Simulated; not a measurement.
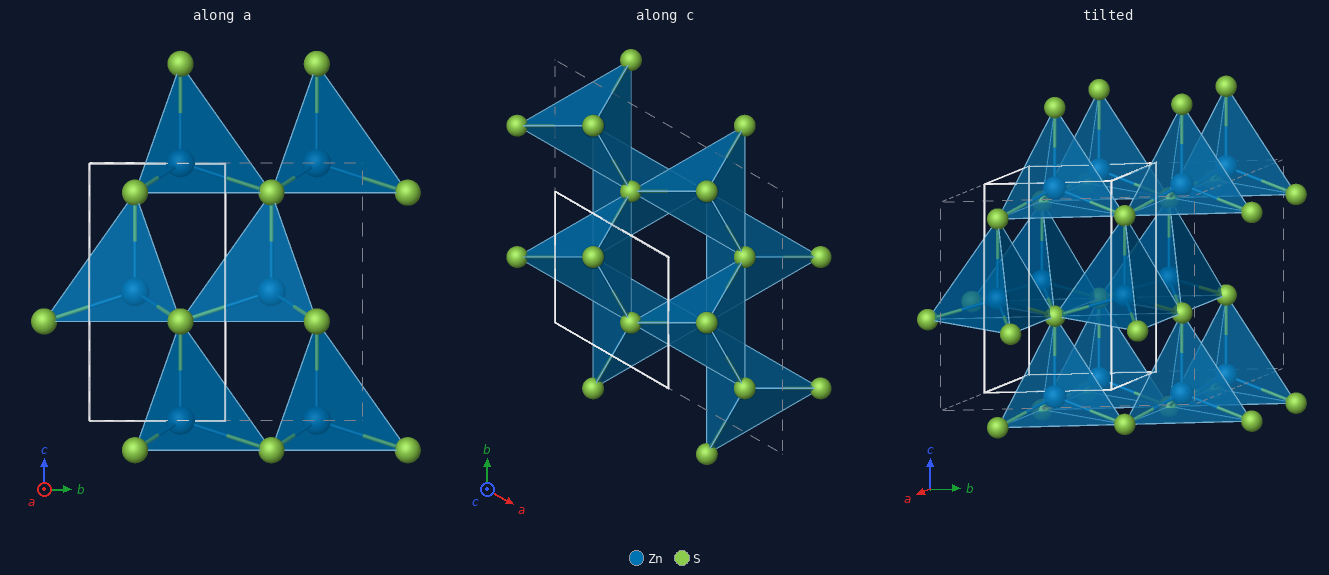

A polyhedral rendering, viewed along the a axis, along the c axis and slightly off an axis. The structure is repeated 2×2×1 times; solid lines mark one conventional unit cell. Some neighbours outside the box are added. Cell: a = 3.824 Å, b = 3.824 Å, c = 6.255 Å, α = 90.00°, β = 90.00°, γ = 120.00°.

What can be read from this drawing?

The material is ZnS. The lattice is primitive hexagonal and the space group P6_3mc (No. 186). This arrangement goes by the name wurtzite. Cell content 2 Zn, 2 S; Z = 2. The polyhedra are ZnS4 tetrahedra; they share corners. Zn bonds to four S in a tetrahedral arrangement at about 2.3 to 2.4 Å. S is coordinated by four Zn in a tetrahedral arrangement at about 2.3 to 2.4 Å. The bonds build a three-dimensional framework.

Its origin is a structure as deposited in the Crystallography Open Database. The cell was then strained or its atoms displaced on purpose. It went into a calculation with the program.

Timing: a run of the calculation behind this (4 atoms in its input) took 2 s (wall time) on one thread of AMD EPYC 9R45 (Zen 5), with a peak memory of 0.41 GiB. The host was shared, and the program was a development build.
